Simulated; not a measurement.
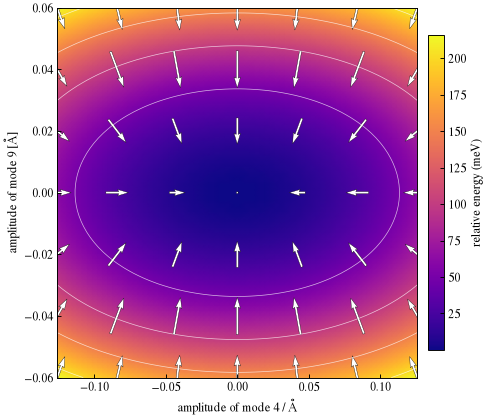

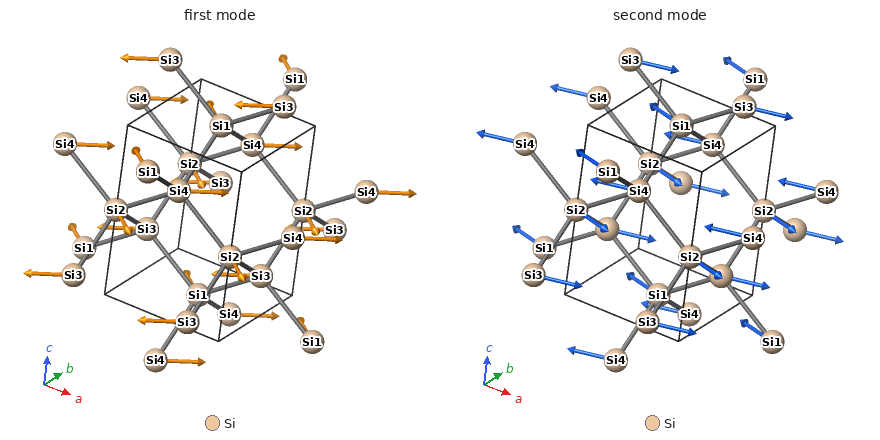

Energy landscape of Si (Fd-3m, No. 227; 4 atoms in the cell). The energy is mapped over two normal modes frozen in (zone-centre modes of the 4-atom cell of this scan, which folds in the wave vector (0, 1/2, 1/2) of the primitive cell). First axis: amplitude of mode 4 (135 cm⁻¹), largest displacement. Second axis: amplitude of mode 9 (461 cm⁻¹), largest displacement. Nothing is relaxed (the cell and all other modes fixed). Grid: 7 × 7 points; 16 points were computed and 33 follow by symmetry. Points are written as (first, second). Energies: meV per cell, counted from the lowest grid point. Computed with DFT LDA, scalar-relativistic, plane waves, PAW. Settings: cutoff 420 eV, k-mesh 10×10×6 in the order of the run's cell vectors, gaussian smearing 0.05 eV, no spin polarisation.

In the figure: a smooth colour map with a few white contour lines, arrows along the force (downhill), their lengths compressed. Between grid points the surface is interpolated. The second picture is the structure at the lowest point

> Describe this landscape.

The lowest grid point is at (0.000 Å, 0.00 Å). It is the only kind of minimum in the scanned range. The highest grid point, (−0.126 Å, −0.06 Å), lies 216 meV above the lowest.

Each point was launched as `dft run input.yaml --threads 1 --pin off --max-ram 2048MiB --backend cpu --events-out ev --progress --plain --runs-dir out`. Time for the 16 points that were run: 10 min on 1 thread of Arm Neoverse N1, with other jobs on the host.

PAW datasets: the set soft_1.
